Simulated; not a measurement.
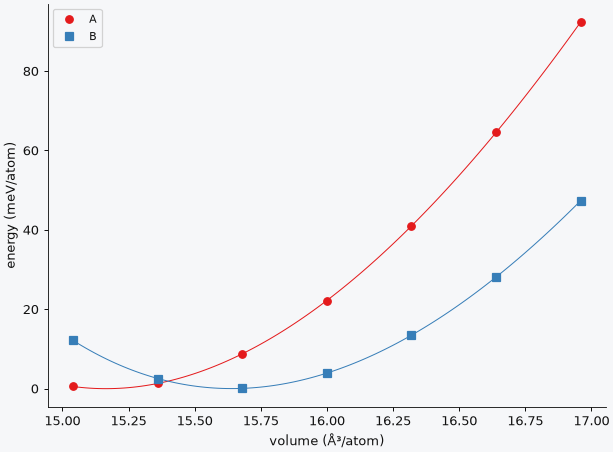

The figure compares two calculations of the energy against volume, each curve from its own zero. The first is for Ti₂Pd, space group I4/mmm (No. 139).

The cell holds 3 atoms.

How it was computed, with an electronic-structure code: plane-wave DFT, no spin polarisation; energies at scaled volumes of the given cell, shape and fractions fixed, counted from the fit's minimum, third-order Birch-Murnaghan fit. Level: PBEsol.

| setting | value |
| --- | --- |
| k mesh | 12×12×12 |
| occupations | Fermi–Dirac |
| smearing width | 0.05 eV |
| potentials | built-in PAW |
| wave cutoff | 420 eV |
| density cutoff | 1680 eV |

In the second, the level changes from PBEsol to LDA.

> Which of A and B is the second calculation, and what did the change do?

A. The equilibrium volume falls from 15.64 to 15.16 Å³/atom (−3.1 %) and the bulk modulus rises from 158 to 170 GPa (+7.6 %).

For both, limits of the calculation: the atomic fractions, and in a volume scan the shape, are frozen while scaling, which makes layered, chain and framework solids too stiff.

V0 and the bulk modulus come from third-order Birch–Murnaghan fits.

Time and hardware: 16 timed runs behind this (inputs of 3 atoms) took 10 s to 1.7 min of wall time each (median 12 s), on 2 threads of Intel Xeon at 2.5 GHz (Skylake/Cascade Lake). The hosts were shared with other jobs. The program was a development build.
